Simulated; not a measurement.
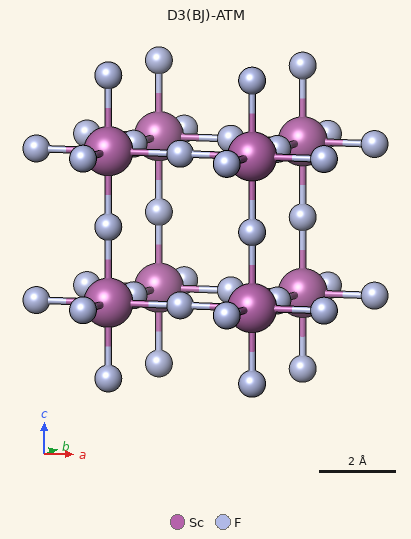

Solid ScF3 (set up in Pm-3m), relaxed (cell and atoms) with several dispersion corrections. The picture shows the result with D3(BJ)-ATM. A ball-and-stick model of the cell of the calculation, seen slightly off an axis.

Computed with an electronic-structure code: r2SCAN, built-in PAW. (plane-wave cutoff 500 eV; k-point mesh 7 × 7 × 7; occupations fermi-dirac; smearing width 0.05 eV; no spin polarisation; cell and atoms relaxed; force threshold 0.01 eV/Å)

```json
{"dispersion correction": "D3(BJ)-ATM", "volume (Å³/atom)": "16.301", "a (Å)": "4.025"}
{"dispersion correction": "D3(BJ)", "volume (Å³/atom)": "16.289", "a (Å)": "4.024"}
{"dispersion correction": "none", "volume (Å³/atom)": "16.367", "a (Å)": "4.030"}
{"dispersion correction": "D4", "volume (Å³/atom)": "16.297", "a (Å)": "4.025"}
{"dispersion correction": "rVV10", "volume (Å³/atom)": "?", "a (Å)": "?"}
```

Estimate the missing row from the others, and compare with the calculation.

With rVV10 the volume is the smallest of the series, below D3(BJ) (16.289). The calculation gives 16.265 Å³/atom (a = 4.022 Å). In order of volume: rVV10 < D3(BJ) ≈ D4 ≈ D3(BJ)-ATM < none; the spread is 0.6 %.

Each member starts from this one structure; whether another phase lies lower wasn't checked.

Time and hardware: 5 timed runs behind this (inputs of 4 atoms) needed 8.1 to 15 s of wall time each (median 8.6 s), on 2 threads of Arm Neoverse V1. Of these: r2SCAN+D3(BJ) cell relaxation, 8.1 s; r2SCAN cell relaxation, 8.2 s; r2SCAN+D4 cell relaxation, 8.7 s. The times give a sense of scale, and aren't a controlled comparison. The hosts were shared, and the program was a development build.
